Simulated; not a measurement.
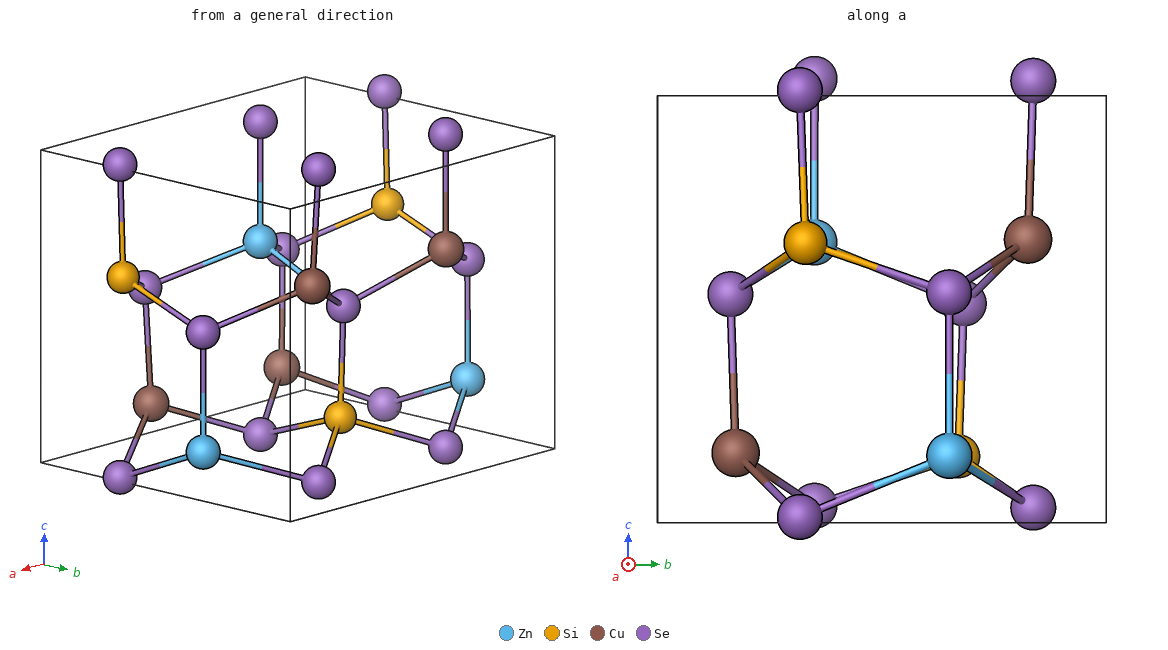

The image is a ball-and-stick drawing of a crystal, viewed from a general direction and along the a axis. The edges of the conventional unit cell are marked.

Unit-cell dimensions: a = 7.83 Å, b = 6.84 Å, c = 6.51 Å, α = 90.00°, β = 90.00°, γ = 90.00°.

Contacts drawn as bonds: Cu–Se up to 3.05 Å, Se–Si up to 2.68 Å, Se–Zn up to 3.15 Å (cut-off distances).

What is the chemical formula?

Answer. ZnCu2SiSe4. The cell holds 2 Zn, 4 Cu, 2 Si, 8 Se, counting shared atoms by their share.

Name the space group.

Answer. Pmn2_1 (No. 31).

How is Si coordinated?

Answer. Four Se in a tetrahedral arrangement at about 2.3 Å.

Describe the connectivity.

Answer. The bonds build a three-dimensional framework.

Source of the structure: a structure listed in the Materials Project. Earlier steps of the study may have refined or changed the cell and positions. It was set up as input for a calculation with the program.

Timing: the run behind this (16 atoms in its input) was stopped at its time limit after 7.8 min of wall time on one thread of Arm Neoverse V1. The host was shared, so the time is rough. The program was a development build.
